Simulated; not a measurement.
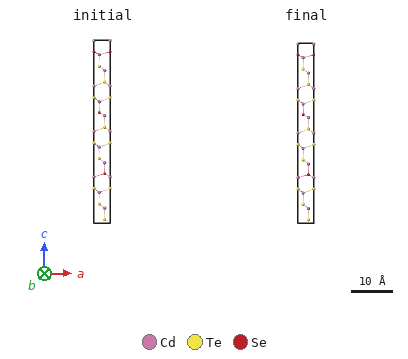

The structure of a crystal of Cd$_{4}$Te$_{3}$Se (set up in R3m) before (left) and after (right) a relaxation, at one scale.

Style: ball-and-stick. Shown: the conventional cell (3 times the calculation's cell), along the b axis. Lengths and directions refer to the drawn axes.

The calculation used an electronic-structure code, DFT PBEsol, scalar-relativistic, plane waves, PAW. Set-up: plane-wave cutoff 420 eV; k-point mesh 9 × 9 × 9; occupations gaussian; smearing width 0.01 eV; no spin polarisation; cell and atoms relaxed; force threshold 0.005 eV/Å; at most 80 steps.

What changed between the two?

The run was cut off at its time limit before it had confirmed the relaxation, so the last structure need not be the relaxed one. After 2 geometry steps the energy has fallen by 18.1 meV per atom. The largest force component goes from 0.082 to 0.018 eV/Å. Pressure: −2.43 GPa at the start and −0.21 GPa at the end. The largest move relative to the cell is that of a Cd atom, 0.014 Å along −c. Largest moves by element: Cd 0.014 Å, Te 0.013 Å, Se 0.004 Å. The drawn cell changes as follows: a = b 4.623 → 4.526 Å (−2.1 %), c 45.125 → 44.311 Å (−1.8 %); the volume changes by −5.9 %. Some distances before and after: Cd–Se 2.773 → 2.711 Å, Cd–Se 2.697 → 2.639 Å, Cd–Te 2.851 → 2.795 Å, Cd–Te 2.859 → 2.807 Å. The space group stays R3m (No. 160). Cost: 7.5 min on 2 threads of Arm Neoverse V2, with other jobs on the host, peak memory 1.6 GiB.
